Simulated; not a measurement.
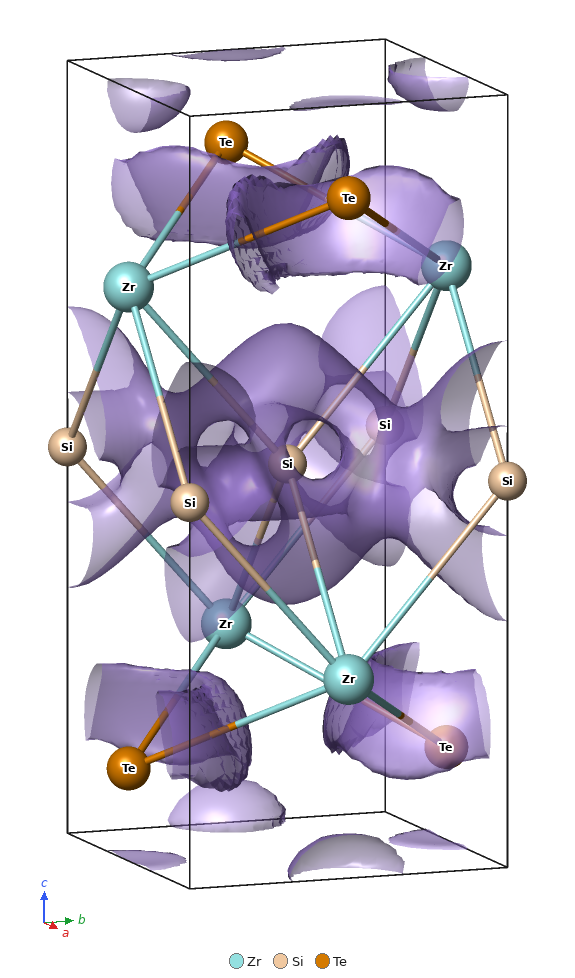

Figure 1: ZrSiTe. Isosurface of the ELF at 0.6 (purple), seen at an oblique angle. Only the valence region is drawn (cores and ρ < 0.01 e/Å³ removed). Sticks mark near contacts.

Space group P4/nmm; changed on purpose from its base cell (volume × 0.91, shape and atoms relaxed); computed pressure about 9 GPa in this cell.

Method: DFT PBE+D3(BJ), scalar-relativistic, plane waves, PAW.

In a PAW calculation such maps are meaningful between the atoms, not at the nuclei.

Where are the electrons localised?

The surface consists of two lobes of the valence shell of Te pointing towards Zr (polar bonds), two regions wrapped around Te (the valence shell of each) and sheets that run through the cell in two directions, counted in one cell of 6 atoms. Regions shared between cells count once. Along the contacts the grid gives the following. Zr–Si (2.75 Å): the ELF peaks at about 0.80 in the valence shell of Si, 0.9 Å from its nucleus, and is about 0.40 at the midpoint. Zr–Te (2.84 Å): the ELF is about 0.45 at the midpoint.

Does the calculation give a band gap?

It has no gap at the Fermi level in this calculation.

Time and hardware: the PBE+D3(BJ) fixed-volume relaxation behind this (6 atoms in its input) took 61 s of wall time on one thread of Intel Xeon 6975P-C (Granite Rapids). Launch command: `dft run input.yaml --threads 1 --pin off --max-ram 2560MiB --backend cpu --events-out ev --progress --plain --runs-dir out`. The host was shared with other jobs. The program was a development build.
